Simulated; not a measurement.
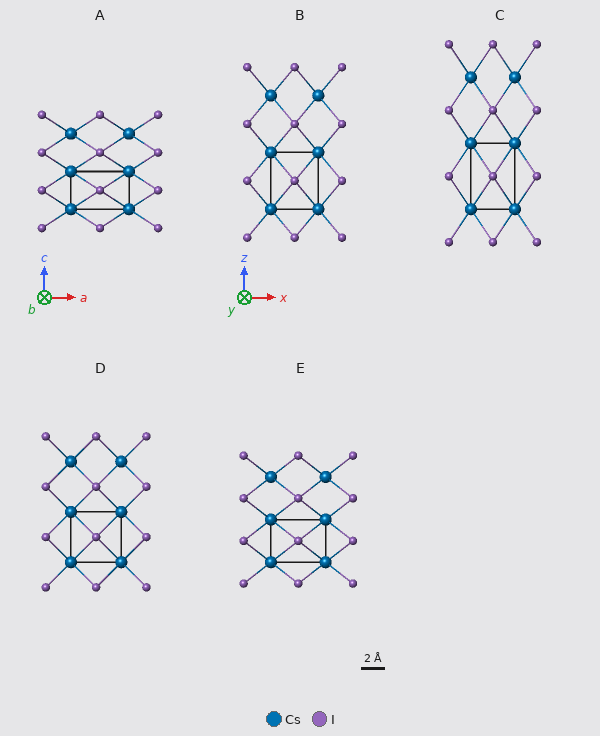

Solid CsI (Pm-3m): the ratio of the cell's length along z to its lengths across, counted as 1 for the reference, is changed at fixed volume (a tetragonal or Bain path), with the atoms kept at their fractional coordinates. x, y and z are the Cartesian axes of the input. Style: ball-and-stick. Shown: the cell of the calculation, repeated 1 × 1 × 2 with one cell outlined, along the b axis.

Computed with an electronic-structure code, DFT PBEsol, scalar-relativistic, plane waves, PAW. (plane-wave cutoff 420 eV; k-point mesh 6 × 6 × 6; occupations gaussian; smearing width 0.05 eV; no spin polarisation). Energies (free energies at the smearing named) are counted from the cell as listed in its source, which wasn't relaxed.

**Rank the frames from lowest to highest energy.**

Lowest first: D (the relative ratio 1.00, 0 meV/atom), B (the relative ratio 1.20, 59 meV/atom), E (the relative ratio 0.78, 125 meV/atom), C (the relative ratio 1.50, 330 meV/atom), A (the relative ratio 0.65, 486 meV/atom). Over the whole scan: the lowest computed point lies at the relative ratio 1.00 (0 meV/atom). The distortion takes the space group from Pm-3m to P4/mmm. At the relative ratio 1.50 the cell of the drawing goes a 4.567 → 3.989 Å, b 4.567 → 3.989 Å, c 4.567 → 5.984 Å.

Cost: 13 of the runs behind this (PBEsol single point; inputs of 2 atoms) took 1.9 to 3.3 s of wall time each (median 3.1 s), on one thread (processor not recorded). The program was a development build.
